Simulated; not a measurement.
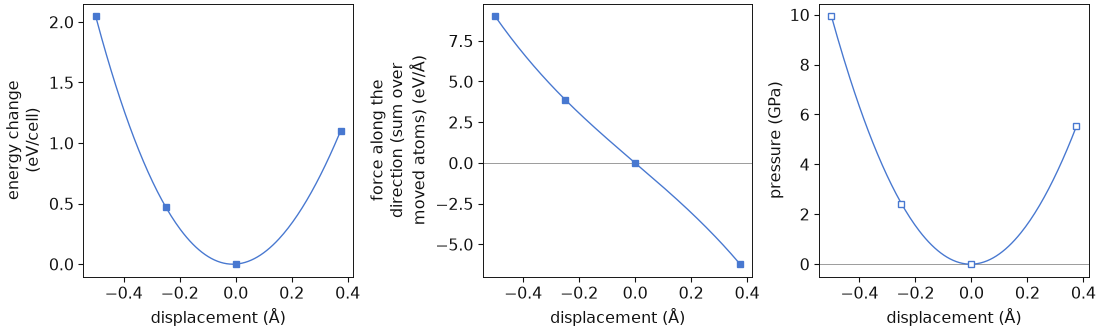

How it was computed, with an electronic-structure code: all atoms of one element of a crystal moved along a line, all else fixed, by plane-wave density functional theory with PAW datasets, free energies less that of the undisturbed cell, pressure positive in compression; scalar-relativistic. Level: PBEsol, no spin polarisation.

- wave cutoff: 420 eV
- k mesh: 10×8×10
- occupations: Gaussian
- smearing width: 0.15 eV
- k shift: (0, 0, 0) (mesh steps)
- start: relaxed
- moved element: Cu
- direction: (−0.5753, −0.7052, −0.4143) (Cartesian unit vector)

The given structure:
```yaml
crystal:
  lattice:
    - [4.17564, 0.00000, 0.00000]
    - [0.00000, 5.11832, 0.00000]
    - [0.00000, 0.00000, 4.47272]
  atoms:
    - { symbol: Al, position: [0.00000, 0.00000, 0.66423] }
    - { symbol: Al, position: [0.50000, 0.50000, 0.33577] }
    - { symbol: Cu, position: [0.00000, 0.50000, 0.66808] }
    - { symbol: Cu, position: [0.50000, 0.00000, 0.33192] }
    - { symbol: Cu, position: [0.00000, 0.25102, 0.16391] }
    - { symbol: Cu, position: [0.00000, 0.74898, 0.16391] }
    - { symbol: Cu, position: [0.50000, 0.24898, 0.83609] }
    - { symbol: Cu, position: [0.50000, 0.75102, 0.83609] }
```

Energy change, force along the direction (sum over moved atoms) and pressure against displacement for AlCu₃, space group Pmmn (No. 59).

The energy rises on both sides of the starting structure, which is therefore a minimum along this path. The energy change is 2.05 eV/cell at displacement −0.500 Å and 1.10 eV/cell at 0.375 Å; the lowest computed point is at displacement 0.000 Å (0.00 eV/cell). The force along the direction (sum over moved atoms) falls from 9.0 eV/Å at displacement −0.500 Å to −6.2 eV/Å at 0.375 Å, and changes sign near 0.00 Å. The pressure goes from 9.937 GPa at displacement −0.500 Å to 5.520 GPa at 0.375 Å, not monotonically, with a low of −0.007 GPa at 0.000 Å.

Time and hardware: 4 of the runs behind this (PBEsol single point; inputs of 8 atoms) took 34 s to 2.7 min of wall time each, on 2 threads of Intel Xeon Platinum 8375C (Ice Lake). Launch command: `dft run input.yaml --threads 2 --pin off --max-ram 5120MiB --backend cpu --events-out ev --progress --plain --runs-dir out`. The hosts were shared with other jobs. The program was a development build.
